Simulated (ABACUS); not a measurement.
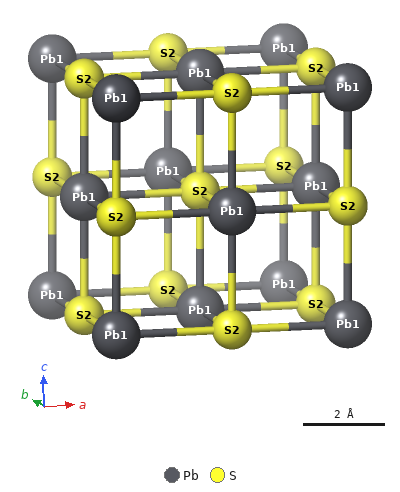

Figure 1. The structure as given in the input (ball-and-stick view of the cell 4 times as large as that of the calculation, set on its symmetry axes, seen slightly off an axis; atoms are numbered from 1 in the order of the input).

Band-structure run of PbS

- system: PbS (Fm-3m, 2 atoms in the cell)
- method: Kohn-Sham DFT of a periodic cell, AM05, SG15 ONCV 1.2 PBE, no spin polarisation (ABACUS 3.10.1)

The structure derives from an entry of the Crystallography Open Database. It belongs to a series of runs on one base structure; here: bands on the converged density.

The program's output:
```
ABACUS v3.10.1

               Atomic-orbital Based Ab-initio Computation at UStc

 ------------------------------------------------------------------------------------

 READING GENERAL INFORMATION
                           global_out_dir = OUT.PbS/
                           global_in_card = INPUT
                               pseudo_dir = ./
                              orbital_dir =
                                    DSIZE = 4
                                    GSIZE = 1

 READING UNITCELL INFORMATION
                                    ntype = 2
                  lattice constant (Bohr) = 1.88973
              lattice constant (Angstrom) = 1

 READING ATOM TYPE 1
                               atom label = Pb
                      L=0, number of zeta = 1
                      L=1, number of zeta = 1
                      L=2, number of zeta = 1
             number of atom for this type = 1

 READING ATOM TYPE 2
                               atom label = S
                      L=0, number of zeta = 1
                      L=1, number of zeta = 1
                      L=2, number of zeta = 1
             number of atom for this type = 1

                        TOTAL ATOM NUMBER = 2
DIRECT COORDINATES
    atom                   x                   y                   z     mag                  vx                  vy                  vz
taud_Pb1            0.0000000000        0.0000000000        0.0000000000  0.0000        0.0000000000        0.0000000000        0.0000000000
taud_S1            0.5000000000        0.5000000000        0.5000000000  0.0000        0.0000000000        0.0000000000        0.0000000000

                          Volume (Bohr^3) = 352.071
                             Volume (A^3) = 52.1715

 Lattice vectors: (Cartesian coordinate: in unit of a_0)
              +4.1942                  +0                  +0
              +2.0971            +3.63229                  +0
              +2.0971            +1.21076            +3.42455
 Reciprocal vectors: (Cartesian coordinate: in unit of 2 pi/a_0)
            +0.238424           -0.137654          -0.0973363
                   -0           +0.275309          -0.0973363
                   +0                  -0           +0.292009
 The esolver type has been set to : ksdft_pw

                PAO radial cut off (Bohr) = 10

 Read in pseudopotential file is Pb_ONCV_PBE-1.2.upf
                     pseudopotential type = NC
          exchange-correlation functional = PBE
                 nonlocal core correction = 0
                        valence electrons = 14
                                     lmax = 3
                           number of zeta = 0
                     number of projectors = 8
                           L of projector = 0
                           L of projector = 0
                           L of projector = 1
                           L of projector = 1
                           L of projector = 2
                           L of projector = 2
                           L of projector = 3
                           L of projector = 3
 XC functional updated to : GGA_X_AM05+GGA_C_AM05
          exchange-correlation functional = GGA_X_AM05+GGA_C_AM05
                PAO radial cut off (Bohr) = 10

 Read in pseudopotential file is S_ONCV_PBE-1.2.upf
                     pseudopotential type = NC
          exchange-correlation functional = PBE
                 nonlocal core correction = 0
                        valence electrons = 6
                                     lmax = 1
                           number of zeta = 0
                     number of projectors = 4
                           L of projector = 0
                           L of projector = 0
                           L of projector = 1
                           L of projector = 1
 XC functional updated to : GGA_X_AM05+GGA_C_AM05
          exchange-correlation functional = GGA_X_AM05+GGA_C_AM05
     initial pseudo atomic orbital number = 0

 SETUP THE ELECTRONS NUMBER
            electron number of element Pb = 14
      total electron number of element Pb = 14
             electron number of element S = 6
       total electron number of element S = 6
            AUTOSET number of electrons:  = 20
                           occupied bands = 10
                                   NBANDS = 20
                                   NLOCAL = 18

%%%%%%%%%%%%%%%%%%%%%%%%%%%%%%%%%%%%%%%%%%%%%%%%%%%%%%%%%%%%%%%%%%%%%%%%%%%%%%%%%%%%%%%%%%%%%%%%%%%%%%%%%%
 Warning: the number of valence electrons in pseudopotential > 4 for Pb: [Xe] 4f14 5d10 6s2 6p2
 Pseudopotentials with additional electrons can yield (more) accurate outcomes, but may be less efficient.
 If you're confident that your chosen pseudopotential is appropriate, you can safely ignore this warning.
%%%%%%%%%%%%%%%%%%%%%%%%%%%%%%%%%%%%%%%%%%%%%%%%%%%%%%%%%%%%%%%%%%%%%%%%%%%%%%%%%%%%%%%%%%%%%%%%%%%%%%%%%%

 SETUP THE PLANE WAVE BASIS
 energy cutoff for charge/potential (unit:Ry) = 252
            fft grid for charge/potential = [ 45, 45, 45 ]
                        fft grid division = [ 1, 1, 1 ]
        big fft grid for charge/potential = [ 45, 45, 45 ]
                                     nbxx = 91125
                                     nrxx = 91125

 SETUP PLANE WAVES FOR CHARGE/POTENTIAL
                    number of plane waves = 23589
                         number of sticks = 1075

 PARALLEL PW FOR CHARGE/POTENTIAL
     PROC   COLUMNS(POT)             PW
        1           1075          23589
 --------------- sum -------------------
        1           1075          23589
                            number of |g| = 269
                                  max |g| = 22.7385
                                  min |g| = 0

----------- Double Check Mixing Parameters Begin ------------
mixing_type: broyden
mixing_beta: 0.7
mixing_gg0: 1
mixing_gg0_min: 0.1
mixing_ndim: 8
----------- Double Check Mixing Parameters End ------------

 SETUP K-POINTS
                                    nspin = 1
                                   nkstot = 102
K-POINTS DIRECT COORDINATES
 KPOINTS    DIRECT_X    DIRECT_Y    DIRECT_Z  WEIGHT
       1  0.00000000  0.00000000  0.00000000  1.0000
       2  0.05000000  0.00000000  0.05000000  1.0000
       3  0.10000000  0.00000000  0.10000000  1.0000
       4  0.15000000  0.00000000  0.15000000  1.0000
       5  0.20000000  0.00000000  0.20000000  1.0000
       6  0.25000000  0.00000000  0.25000000  1.0000
       7  0.30000000  0.00000000  0.30000000  1.0000
       8  0.35000000  0.00000000  0.35000000  1.0000
       9  0.40000000  0.00000000  0.40000000  1.0000
      10  0.45000000  0.00000000  0.45000000  1.0000
      11  0.50000000  0.00000000  0.50000000  1.0000
      12  0.50000000  0.02500000  0.52500000  1.0000
      13  0.50000000  0.05000000  0.55000000  1.0000
      14  0.50000000  0.07500000  0.57500000  1.0000
      15  0.50000000  0.10000000  0.60000000  1.0000
      16  0.50000000  0.12500000  0.62500000  1.0000
      17  0.50000000  0.15000000  0.65000000  1.0000
      18  0.50000000  0.17500000  0.67500000  1.0000
      19  0.50000000  0.20000000  0.70000000  1.0000
      20  0.50000000  0.22500000  0.72500000  1.0000
      21  0.50000000  0.25000000  0.75000000  1.0000
      22  0.48750000  0.26250000  0.75000000  1.0000
      23  0.47500000  0.27500000  0.75000000  1.0000
      24  0.46250000  0.28750000  0.75000000  1.0000
      25  0.45000000  0.30000000  0.75000000  1.0000
      26  0.43750000  0.31250000  0.75000000  1.0000
      27  0.42500000  0.32500000  0.75000000  1.0000
      28  0.41250000  0.33750000  0.75000000  1.0000
      29  0.40000000  0.35000000  0.75000000  1.0000
      30  0.38750000  0.36250000  0.75000000  1.0000
[... 72 further k points ...]

           k-point number in this process = 26
       minimum distributed K point number = 25

[... K-POINTS CARTESIAN COORDINATES: 26 rows ...]

[... K-POINTS DIRECT COORDINATES: 26 rows ...]

 SETUP PLANE WAVES FOR WAVE FUNCTIONS
     energy cutoff for wavefunc (unit:Ry) = 63
              fft grid for wave functions = [ 45, 45, 45 ]
                    number of plane waves = 3719
                         number of sticks = 313

 PARALLEL PW FOR WAVE FUNCTIONS
     PROC   COLUMNS(POT)             PW
        1            313           3719
 --------------- sum -------------------
        1            313           3719

 SETUP NONLOCAL PSEUDOPOTENTIALS IN PLANE WAVE BASIS
 Pb non-local projectors:
 projector 1 L=0
 projector 2 L=0
 projector 3 L=1
 projector 4 L=1
 projector 5 L=2
 projector 6 L=2
 projector 7 L=3
 projector 8 L=3
 S non-local projectors:
 projector 1 L=0
 projector 2 L=0
 projector 3 L=1
 projector 4 L=1
      TOTAL NUMBER OF NONLOCAL PROJECTORS = 40

 Init Non-Local PseudoPotential table :
 Init Non-Local-Pseudopotential done.

                                     npwx = 3000

 -------------------------------------------
 NONSELF-CONSISTENT
 -------------------------------------------
                                 init_chg = file
 try to read charge from file
 Read in the charge density: OUT.PbS//PbS-CHARGE-DENSITY.restart

 PW ALGORITHM --------------- ION=   1  ELEC=   1--------------------------------
 k(1/102) Iter steps (avg)=12 threshold=1e-07
 k(2/102) Iter steps (avg)=12 threshold=1e-07
 k(3/102) Iter steps (avg)=12 threshold=1e-07
 k(4/102) Iter steps (avg)=13 threshold=1e-07
 k(5/102) Iter steps (avg)=16 threshold=1e-07
 k(6/102) Iter steps (avg)=22 threshold=1e-07
 k(7/102) Iter steps (avg)=22 threshold=1e-07
 k(8/102) Iter steps (avg)=23 threshold=1e-07
 k(9/102) Iter steps (avg)=20 threshold=1e-07
 k(10/102) Iter steps (avg)=18 threshold=1e-07
 k(11/102) Iter steps (avg)=21 threshold=1e-07
 k(12/102) Iter steps (avg)=24 threshold=1e-07
 k(13/102) Iter steps (avg)=22 threshold=1e-07
 k(14/102) Iter steps (avg)=22 threshold=1e-07
 k(15/102) Iter steps (avg)=18 threshold=1e-07
 k(16/102) Iter steps (avg)=19 threshold=1e-07
 k(17/102) Iter steps (avg)=22 threshold=1e-07
 k(18/102) Iter steps (avg)=23 threshold=1e-07
 k(19/102) Iter steps (avg)=19 threshold=1e-07
 k(20/102) Iter steps (avg)=17 threshold=1e-07
 k(21/102) Iter steps (avg)=19 threshold=1e-07
 k(22/102) Iter steps (avg)=18 threshold=1e-07
 k(23/102) Iter steps (avg)=21 threshold=1e-07
 k(24/102) Iter steps (avg)=21 threshold=1e-07
 k(25/102) Iter steps (avg)=23 threshold=1e-07
 k(26/102) Iter steps (avg)=21 threshold=1e-07
[... levels at 26 k points of this process ...]

 Density error is 0.00000000000
                          Error Threshold = 1.00000000000e-07
----------------------------------------------------------
     Energy           Rydberg                 eV
----------------------------------------------------------
 E_KohnSham     -133.1917939630      -1812.1673247393
 E_KS(sigma->0) -133.1917515279      -1812.1667473795
 E_Harris       -133.1917939630      -1812.1673247393
 E_band         -2.8306092025        -38.5124139651
 E_one_elec     -28.4819166747       -387.5163567365
 E_Hartree      24.6971646402        336.0221635513
 E_xc           -18.1773129439       -247.3150303669
 E_Ewald        -111.2296441144      -1513.3569464676
 E_entropy(-TS) -0.0000848703        -0.0011547196
 E_descf        0.0000000000         0.0000000000
 E_exx          0.0000000000         0.0000000000
 E_Fermi        0.6910795334         9.4026194254
----------------------------------------------------------

 charge density convergence is achieved
 final etot is -1812.1673247 eV
 EFERMI = 9.4026194254 eV

 STATE ENERGY(eV) AND OCCUPATIONS    NSPIN == 1
 1/26 kpoint (Cartesian) = 0.0000 0.0000 0.0000 (2975 pws)
       1       -7.38866      0.0196078
       2       -7.38866      0.0196078
       3       -7.38866      0.0196078
       4       -7.36960      0.0196078
       5       -7.36960      0.0196078
       6       -4.35944      0.0196078
       7        3.23128      0.0196078
       8        7.05485      0.0196078
       9        7.05485      0.0196078
      10        7.05485      0.0196078
      11        14.4050    6.95485e-46
      12        14.4050    6.95485e-46
      13        14.4050    6.95485e-46
      14        15.9160    5.22719e-59
      15        15.9160    5.22719e-59
      16        15.9160    5.22718e-59
      17        17.8081    1.92168e-75
      18        18.3097    8.44657e-80
      19        18.3097    8.44655e-80
      20        18.4974    1.97797e-81

 2/26 kpoint (Cartesian) = 0.011921 -0.0068827 0.0097336 (2951 pws)
       1       -7.38931      0.0196078
       2       -7.38718      0.0196078
       3       -7.38718      0.0196078
       4       -7.37148      0.0196078
       5       -7.36894      0.0196078
       6       -4.33028      0.0196078
       7        3.12630      0.0196078
       8        7.02084      0.0196078
       9        7.02084      0.0196078
      10        7.22029      0.0196078
      11        13.8575    3.96011e-41
      12        14.3065    4.98821e-45
      13        14.3065    4.98820e-45
      14        15.6870    5.09041e-57
      15        16.1482    5.01973e-61
      16        16.1482    5.01973e-61
      17        18.1172    3.96887e-78
      18        18.3381    4.78882e-80
      19        18.4460    5.53396e-81
      20        19.0382    3.97329e-86

 3/26 kpoint (Cartesian) = 0.023842 -0.013765 0.019467 (2966 pws)
       1       -7.39121      0.0196078
       2       -7.38288      0.0196078
       3       -7.38288      0.0196078
       4       -7.37773      0.0196078
       5       -7.36703      0.0196078
       6       -4.24283      0.0196078
       7        2.86724      0.0196078
       8        6.92259      0.0196078
       9        6.92259      0.0196078
      10        7.63342      0.0196078
      11        12.7787    9.28399e-32
      12        14.1387    1.43025e-43
      13        14.1387    1.43025e-43
      14        15.2269    5.05236e-53
      15        16.7098    6.65741e-66
      16        16.7098    6.65740e-66
      17        18.4228    8.79702e-81
      18        18.5584    5.83764e-82
      19        18.8169    3.31988e-84
      20        20.4151        0.00000

 4/26 kpoint (Cartesian) = 0.035764 -0.020648 0.029201 (2958 pws)
       1       -7.39416      0.0196078
       2       -7.38964      0.0196078
       3       -7.37611      0.0196078
       4       -7.37611      0.0196078
       5       -7.36405      0.0196078
       6       -4.09790      0.0196078
       7        2.55384      0.0196078
       8        6.77128      0.0196078
       9        6.77128      0.0196078
      10        8.07082      0.0196078
      11        11.7668    5.72277e-23
      12        14.0339    1.16367e-42
      13        14.0339    1.16367e-42
      14        14.7442    7.87059e-49
      15        17.4482    2.56526e-72
      16        17.4482    2.56525e-72
      17        18.5635    5.27446e-82
      18        18.7359    1.67684e-83
      19        19.6975        0.00000
      20        22.0465        0.00000

 5/26 kpoint (Cartesian) = 0.047685 -0.027531 0.038935 (2946 pws)
       1       -7.40817      0.0196078
       2       -7.39788      0.0196078
       3       -7.36747      0.0196078
       4       -7.36747      0.0196078
       5       -7.36030      0.0196078
       6       -3.89903      0.0196078
       7        2.25819      0.0196078
       8        6.58410      0.0196078
       9        6.58410      0.0196078
      10        8.11745      0.0196078
      11        11.2999    6.50546e-19
      12        14.0298    1.26333e-42
      13        14.0298    1.26333e-42
      14        14.3022    5.43669e-45
      15        18.2898    1.25807e-79
      16        18.2898    1.25807e-79
      17        18.7597    1.04261e-83
      18        18.9913    1.01517e-85
      19        20.6936        0.00000
      20        23.7226        0.00000

 6/26 kpoint (Cartesian) = 0.059606 -0.034414 0.048668 (2978 pws)
       1       -7.43282      0.0196078
       2       -7.40201      0.0196078
       3       -7.35773      0.0196078
       4       -7.35773      0.0196078
       5       -7.35613      0.0196078
       6       -3.65508      0.0196078
       7        2.02156      0.0196078
       8        6.38164      0.0196078
       9        6.38164      0.0196078
      10        7.50828      0.0196078
      11        11.6351    7.96344e-22
      12        13.9199    1.13725e-41
      13        14.1221    1.99230e-43
      14        14.1221    1.99230e-43
      15        19.0079    7.27449e-86
      16        19.1831    2.18700e-87
      17        19.1831    2.18700e-87
      18        19.3349    1.05173e-88
      19        21.7825        0.00000
      20        24.7276        0.00000

[... levels at 20 further k points ...]

 --------------------------------------------
 !FINAL_ETOT_IS -1812.167324739317 eV
 --------------------------------------------

 Output bands in file: OUT.PbS/BANDS_1.dat
```

The run was set up as follows.

The input:
```
INPUT_PARAMETERS
suffix              PbS
calculation         nscf
basis_type          pw
pseudo_dir          ./
symmetry            -1
dft_functional      GGA_X_AM05+GGA_C_AM05
ecutwfc             63.0
pseudo_rcut         10
nspin               1
nbands              20
ks_solver           dav
smearing_method     fd
smearing_sigma      0.00367493
scf_thr             1e-08
scf_nmax            100
mixing_type         broyden
mixing_beta         0.7
init_chg            file
pw_diag_thr         1e-07
out_band            1
kpar                4
```

File STRU:
```
ATOMIC_SPECIES
Pb 207.2000 Pb_ONCV_PBE-1.2.upf
S 32.0600 S_ONCV_PBE-1.2.upf

LATTICE_CONSTANT
1.8897261246

LATTICE_VECTORS
4.1942038700 0.0000000000 0.0000000000
2.0971019350 3.6322871001 0.0000000000
2.0971019350 1.2107623667 3.4245531196

ATOMIC_POSITIONS
Direct

Pb
0.0
1
0.0000000000 0.0000000000 0.0000000000 1 1 1

S
0.0
1
0.5000000000 0.5000000000 0.5000000000 1 1 1
```

File KPT:
```
K_POINTS
12
Line
0.00000000 0.00000000 0.00000000 10 // G
0.50000000 0.00000000 0.50000000 10 // X
0.50000000 0.25000000 0.75000000 10 // W
0.37500000 0.37500000 0.75000000 10 // K
0.00000000 0.00000000 0.00000000 10 // G
0.50000000 0.50000000 0.50000000 10 // L
0.62500000 0.25000000 0.62500000 10 // U
0.50000000 0.25000000 0.75000000 10 // W
0.50000000 0.50000000 0.50000000 10 // L
0.37500000 0.37500000 0.75000000 1 // K
0.62500000 0.25000000 0.62500000 10 // U
0.50000000 0.00000000 0.50000000 1 // X
```

Launched with:
```bash
OMP_NUM_THREADS=1 mpirun -np 4 abacus > log
```

Key numbers:

| quantity | value |
| --- | --- |
| outcome | converged |
| space group (tolerance 0.01 Å) | Fm-3m (225) |
| electrons treated | 20 |
| Fermi energy of the self-consistent step | 9.404 eV |
| gap on the band path | 0.27 eV |
| hardware | 4 threads of AMD EPYC (Zen 5), 16 GiB of memory available, shared host |
| wall time | 7 s (CPU time 28 s) |
| peak memory | 0.44 GiB |

Remarks:

Spin–orbit coupling is left out, which matters for Pb.
